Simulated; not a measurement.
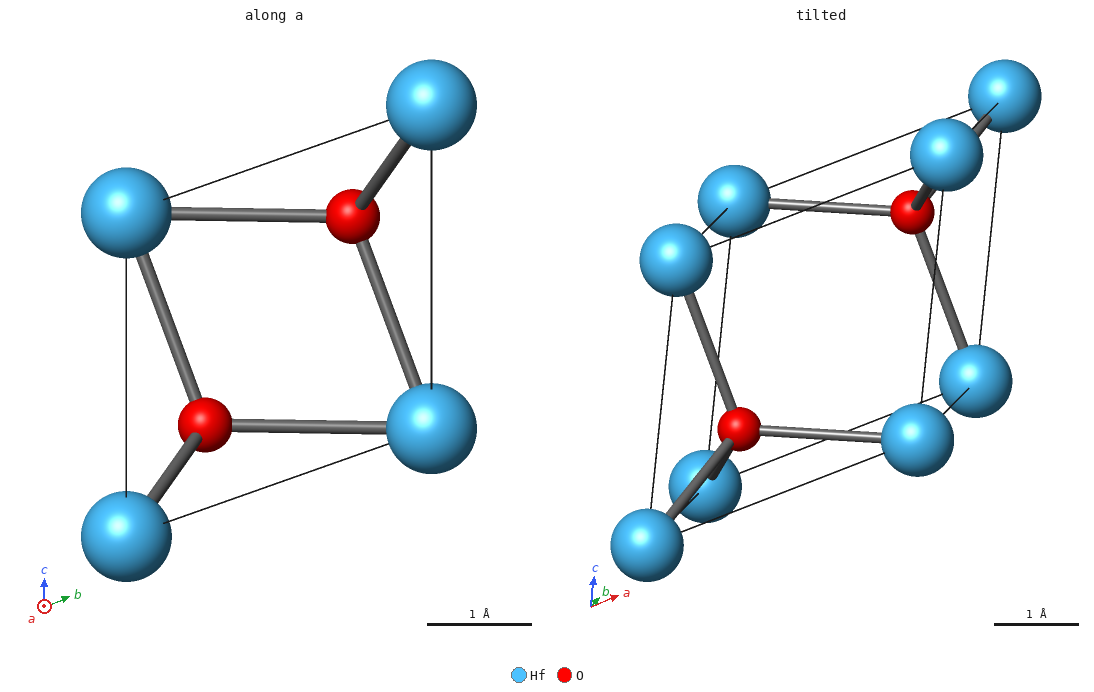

Ball-and-stick drawing of the structure, looking along the a axis and slightly off an axis. The wireframe shows the simulation cell.

Input used:
```yaml
crystal:
  lattice:
    - [0.0, 2.5575, 2.5575]
    - [2.5575, 0.0, 2.5575]
    - [2.5575, 2.5575, 0.0]
  atoms:
    - { symbol: Hf, position: [0.0, 0.0, 0.0] }
    - { symbol: O, position: [0.2584655465, 0.2584655465, 0.2584655465] }
    - { symbol: O, position: [0.7415344535, 0.7415344535, 0.7415344535] }
basis:
  ecutwfc: 420
kpoints:
  mp_grid: { grid: [8, 8, 8] }
hamiltonian:
  xc: pbe
scf:
  occupations: { method: gaussian, width: 0.05 }
output:
  forces: true
  stress: true
  eigenvalues: true
  write_density: true
  write_potential: true
  elf: true
  volumetric_format: npy
```
Run as:
```sh
dft run input.yaml --threads 2 --pin off --max-ram 5120MiB --backend cpu --events-out ev --progress --plain --runs-dir out
```

The calculation used DFT PBE, scalar-relativistic, plane waves, PAW, with E_cut = 420 eV, an 8×8×8 mesh of k-points, Gaussian smearing of 0.05 eV, no spin polarisation.

> What is the electronic character?

An insulator at this level, with a gap of 3.75 eV on the k-mesh (the true edges may lie between mesh points, so the gap can be somewhat smaller).

> What pressure does the calculation give for this cell?

The computed pressure is -1.4 GPa (stretched: it would shrink). The stress isn't hydrostatic: its largest component is 2.6 GPa in size.

The cell started as a structure as deposited in the Crystallography Open Database. The cell was then strained or its atoms displaced on purpose. A calculation with the program used it as input.

At this level of theory the run's own cell isn't at rest (forces up to 1.2 eV/Å), so its distances can differ from those at equilibrium, the more so the softer the solid.

Cost: the PBE single point behind this (3 atoms in its input) took 1.1 s of wall time on 2 threads of Intel Xeon 6975P-C (Granite Rapids), with a peak memory of 0.38 GiB. The host was shared with other jobs. The program was a development build.
